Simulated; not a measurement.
**Ga18HN18 (cell charge +1, with a compensating background) (cell with a defect): density, localisation and related maps**

Input

```
crystal:
  lattice:
    - [4.8275357019, 2.787179037, 5.2431089459]
    - [-4.8275357019, 2.787179037, 5.2431089459]
    - [1.0e-10, -5.574358074, 5.2431089459]
  atoms:
    - { symbol: Ga, position: [0.3891553589, 0.3908070851, 0.7201953301] }
    - { symbol: Ga, position: [0.3891286078, 0.7217819709, 0.3892442052] }
    - { symbol: Ga, position: [0.7200712095, 0.0560709966, 0.7202260965] }
    - { symbol: Ga, position: [0.3895554328, 0.0566472158, 0.0551614106] }
    - { symbol: Ga, position: [0.7201077065, 0.390802372, 0.3892573094] }
    - { symbol: Ga, position: [0.0543887904, 0.7217570468, 0.7201828732] }
    - { symbol: Ga, position: [0.7200840554, 0.7217445495, 0.0545466646] }
    - { symbol: Ga, position: [0.0550033382, 0.0566805209, 0.389705296] }
    - { symbol: Ga, position: [0.0549983968, 0.3912533621, 0.0551748998] }
    - { symbol: Ga, position: [0.443763923, 0.7781752096, 0.7766437856] }
    - { symbol: Ga, position: [0.4433266708, 0.1115899385, 0.4434341147] }
    - { symbol: Ga, position: [0.7765330219, 0.4453691631, 0.7766562087] }
    - { symbol: Ga, position: [0.4433416786, 0.444951395, 0.1101153184] }
    - { symbol: Ga, position: [0.7765105922, 0.7781670739, 0.4438723324] }
    - { symbol: Ga, position: [0.1047453827, 0.1124864828, 0.7776916862] }
    - { symbol: Ga, position: [0.7791946268, 0.1112388872, 0.113068729] }
    - { symbol: Ga, position: [0.1099587141, 0.4449569389, 0.4434413791] }
    - { symbol: Ga, position: [0.10867132, 0.7826441525, 0.1092643566] }
    - { symbol: "N", position: [0.5139447421, 0.515581256, 0.8469997949] }
    - { symbol: "N", position: [0.513931901, 0.8485151005, 0.514073312] }
    - { symbol: "N", position: [0.8432589206, 0.1831614941, 0.8427228982] }
    - { symbol: "N", position: [0.5148299734, 0.1818651237, 0.1803389056] }
    - { symbol: "N", position: [0.8468751589, 0.5155809219, 0.5140719083] }
    - { symbol: "N", position: [0.1836114983, 0.8461665197, 0.8431803292] }
    - { symbol: "N", position: [0.8440329039, 0.8462590162, 0.1812716662] }
    - { symbol: "N", position: [0.1802437737, 0.1818856198, 0.5149231335] }
    - { symbol: "N", position: [0.1802676728, 0.5164300402, 0.1803465245] }
    - { symbol: "N", position: [0.2358390735, 0.5700006723, 0.5684584802] }
    - { symbol: "N", position: [0.2363805618, 0.9079941371, 0.2370186716] }
    - { symbol: "N", position: [0.5683440501, 0.2374971603, 0.5684461933] }
    - { symbol: "N", position: [0.2403520081, 0.2376687722, 0.899228958] }
    - { symbol: "N", position: [0.568341802, 0.5699939975, 0.2359604939] }
    - { symbol: "N", position: [0.9022321568, 0.9039194876, 0.5687460831] }
    - { symbol: "N", position: [0.5686238825, 0.9039076537, 0.9023803326] }
    - { symbol: "N", position: [0.9020780482, 0.2439586317, 0.2348856667] }
    - { symbol: "N", position: [0.9022629079, 0.5702781586, 0.9023594469] }
    - { symbol: H, position: [0.0490899357, 0.0543814857, 0.0554126518] }
  host:
    lattice:
      - [3.2183571346, 0.0, 0.0]
      - [-1.6091785673, 2.787179037, 0.0]
      - [0.0, 0.0, 5.2431089459]
    atoms:
      - { symbol: Ga, position: [0.6666666667, 0.3333333333, 0.4991348446] }
      - { symbol: Ga, position: [0.3333333333, 0.6666666667, 0.9991348446] }
      - { symbol: "N", position: [0.6666666667, 0.3333333333, 0.8758651554] }
      - { symbol: "N", position: [0.3333333333, 0.6666666667, 0.3758651554] }
total_charge: 1
basis:
  ecutwfc: 420
  xc_grid: 2
kpoints:
  mp_grid: { grid: [2, 2, 2], shift: [0.5, 0.5, 0.5] }
hamiltonian:
  xc: pbe
scf:
  occupations: { method: gaussian, width: 0.02 }
output:
  forces: true
  stress: false
  eigenvalues: true
  charged_corrections:
    defect_position: [0.05555556, 0.05555556, 0.05555556]
    epsilon: [[10.4913, 0.0, 0.0], [0.0, 10.4913, 0.0], [0.0, 0.0, 11.6886]]
  write_density: true
  write_potential: true
  elf: true
  volumetric_format: npy
relax:
  adjacent_minimum: "off"
  f_tol: 0.03
  max_steps: 40
```

Command:

```sh
dft run input.yaml --threads 8 --pin off --max-ram 16384MiB --backend cpu --events-out ev --progress --plain --runs-dir out
```

The fields are those of the relaxed geometry.

Method: DFT PBE, scalar-relativistic, plane waves, PAW.

In a PAW calculation such maps are meaningful between the atoms, not at the nuclei.

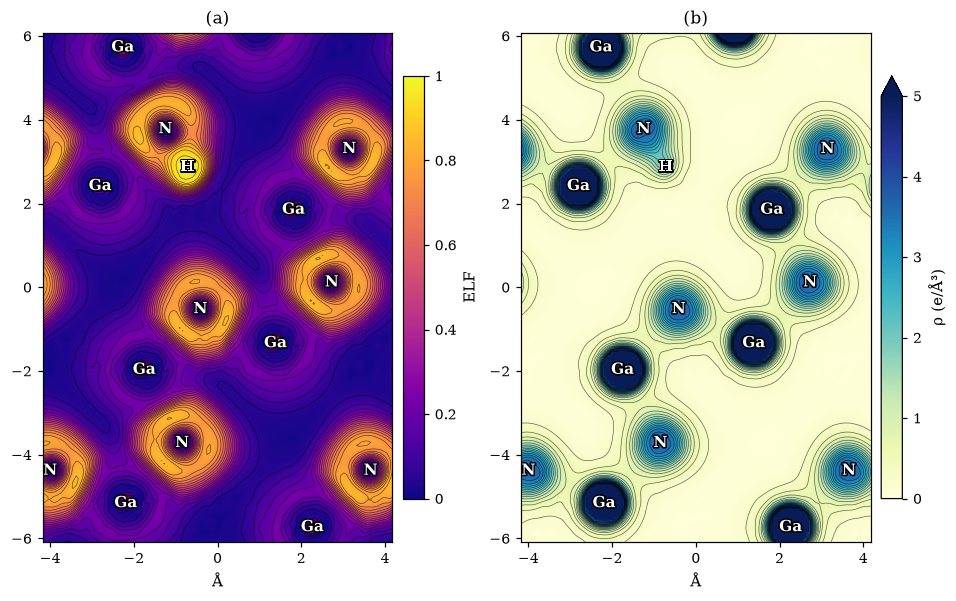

Figure 1. (a) ELF; (b) valence pseudo-density on the (101̄) plane of the calculation cell.

Question: What do the fields say about this system?

Answer:
- Atoms in the plane: Ga, N and H.
- N–H (1.04 Å): ρ at the midpoint is about 2.6 e/Å³; the ELF climbs to about 1 towards the hydrogen, as it does in any bond to H: an ordinary covalent bond to hydrogen.
- Ga–N (1.94 Å): the density is about 0.77 e/Å³ at the midpoint; the ELF peaks at about 0.85 in the valence shell of N, 0.7 Å from its nucleus, and is about 0.50 at the midpoint.
- Ga–N (2.07 Å): the density is about 0.57 e/Å³ at the midpoint; the ELF peaks at about 0.85 in the valence shell of N, 0.7 Å from its nucleus, and is about 0.40 at the midpoint.
- Ga–N (2.20 Å): ρ is about 0.38 e/Å³ halfway; the ELF peaks at about 0.80 in the valence shell of N, 0.7 Å from its nucleus, and is about 0.25 at the midpoint (no shared electron pair shows on this line).
- The density dies away to nearly zero in the voids.

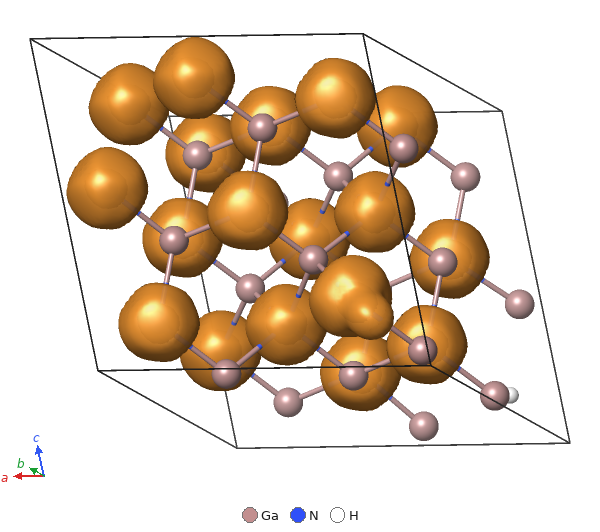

Figure 2. Isosurface of the ELF at 0.7 (orange), seen at an oblique angle. Core shells and regions of very low density are left out. Sticks mark near contacts.

Question: Where are the electrons localised?

Answer: The surface consists of 17 regions wrapped around N (the valence shell of each) and one joined region spread over several atoms (H, N), in which their bonds and any lone pairs are merged, counted in one cell of 37 atoms. Any copies at cell faces, edges or corners count once. Along the contacts the grid gives the following. Ga–N (1.92 Å): the ELF peaks at about 0.85 in the valence shell of N, 0.6 Å from its nucleus, and is about 0.50 at the midpoint.

Question: Metal or insulator at this level of theory?

Answer: It is gapped, with a Kohn–Sham gap of 3.0 eV on the k-point mesh (the band edges may lie off the mesh, which would make the gap smaller).

Time and hardware: the PBE relaxation behind this (37 atoms in its input) took 2.7 min of wall time on 8 threads of Arm Neoverse V2, with a peak memory of 1.7 GiB. The machine was shared, and the program was a development build.
